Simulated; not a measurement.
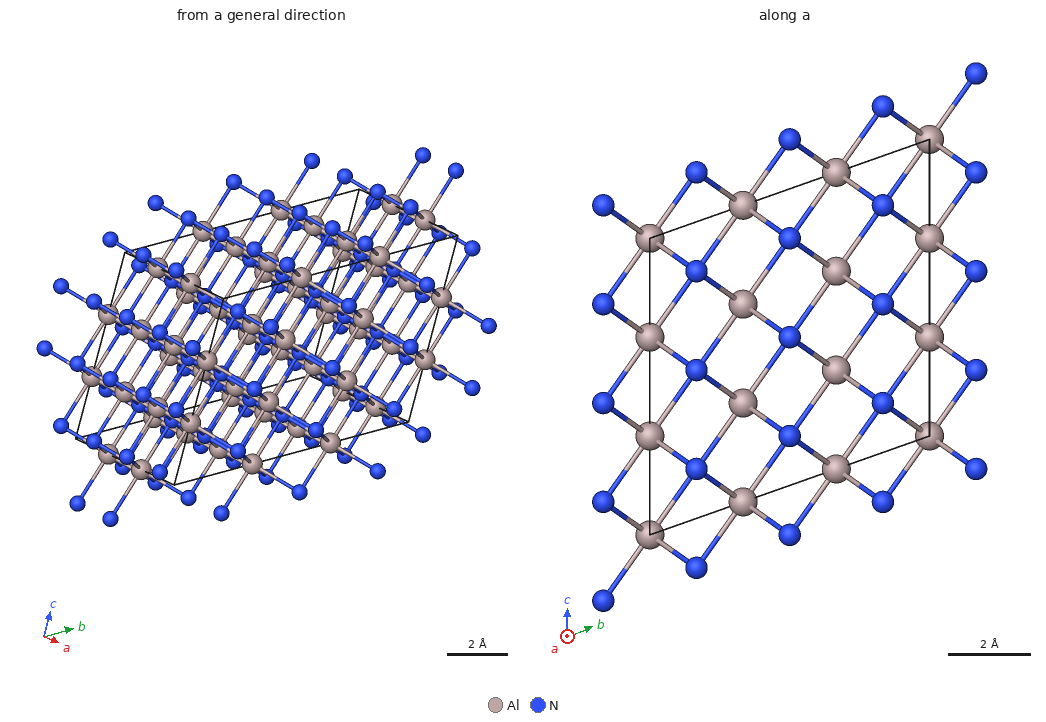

Drawn in the ball-and-stick manner and seen from a general direction and along the a axis. The edges of the simulation cell are marked. Some neighbours outside the box are added.

Lattice parameters: a = 8.354 Å, b = 8.354 Å, c = 8.354 Å, α = 60.00°, β = 60.00°, γ = 60.00°.

The composition is Al26N27.

**What are the crystal system and the lattice centring?**

Face-centred cubic.

**Give the coordination environment of Al.**

Each Al has six N in an octahedral arrangement at about 2.0 Å.

**How far does the bonding extend?**

The bonds build a three-dimensional framework.

The structure was taken from an entry, possibly a prediction, of the Crystallography Open Database, repeated into a supercell with a point defect put in. Earlier steps of the study may have refined or changed the cell and positions. An electronic-structure calculation with the program was run on it.

At this level of theory the cell isn't at rest (compressed, at 19 GPa and force components up to 2.8 eV/Å), so its distances can differ from those at equilibrium, the more so the softer the solid.

Time and hardware: the run behind this (53 atoms in its input) needed 58 s (wall time) on one thread of Arm Neoverse V1. Command: `dft run input.yaml --threads 1 --pin off --max-ram 3072MiB --backend cpu --events-out ev --progress --plain --runs-dir out`. The host was shared, and the program was a development build.
